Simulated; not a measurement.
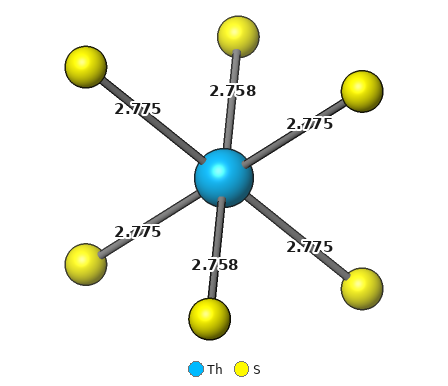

The surroundings of site Th1 (at 0.000, 0.000, 0.000) in K₂ThCu₂S₄ in space group C2/m, with bond lengths in Å.

Source of the atomic positions: the geometry relaxed at fixed volume with DFT PBEsol, scalar-relativistic, plane waves, PAW.

```
CELL_PARAMETERS angstrom
14.34112 0.00000 0.00000
0.00000 3.95788 0.00000
-2.56651 0.00000 7.06747
ATOMIC_POSITIONS crystal
K 0.63785 0.50000 0.56647
K 0.86215 0.00000 0.43353
Th 0.00000 0.00000 0.00000
Cu 0.81969 0.50000 0.01203
Cu 0.68031 0.00000 0.98797
S 0.97685 0.50000 0.24025
S 0.52315 0.00000 0.75975
S 0.70336 0.50000 0.17326
S 0.79664 0.00000 0.82674
K 0.13785 0.00000 0.56647
K 0.36215 0.50000 0.43353
Th 0.50000 0.50000 0.00000
Cu 0.31969 0.00000 0.01203
Cu 0.18031 0.50000 0.98797
S 0.47685 0.00000 0.24025
S 0.02315 0.50000 0.75975
S 0.20336 0.00000 0.17326
S 0.29664 0.50000 0.82674
```

Bond valence s = exp((R0 − d)/b), R0 fitted to published crystal structures with b = 0.37 Å; R0 in Å: Th4+–S 2.639.

### Calculate the bond-valence sum of Th1 from the bonds drawn.

2 × 0.725 + 4 × 0.692 = 4.22 v.u., against a formal valence of 4: overbonded (bonds short for this ion) by 0.22.

Further R0 (Å): K+–S 2.580; Cu+–S 1.861.

### And over the whole structure?

| site | x, y, z | formal valence | bond-valence sum | difference |
| --- | --- | --- | --- | --- |
| K1 | 0.638, 0.500, 0.566 | +1 | 1.14 | 0.14 |
| Th1 | 0.000, 0.000, 0.000 | +4 | 4.23 | 0.23 |
| Cu1 | 0.820, 0.500, 0.012 | +1 | 1.04 | 0.04 |
| S1 | 0.977, 0.500, 0.240 | −2 | 2.27 | 0.27 |
| S2 | 0.703, 0.500, 0.173 | −2 | 2.03 | 0.03 |

These sums include all anions within 5 Å. The global instability index (root mean square of the differences over all atoms) is 0.16 v.u.: moderate strain, common in real structures.

Cost: the PBEsol fixed-volume relaxation behind this (9 atoms in its input) took 19 s of wall time on 8 threads of Arm Neoverse V2. The command was `dft run input.yaml --threads 8 --pin off --max-ram 12288MiB --backend cpu --events-out ev --progress --plain --runs-dir out`. The host was shared with other jobs. The program was a development build.
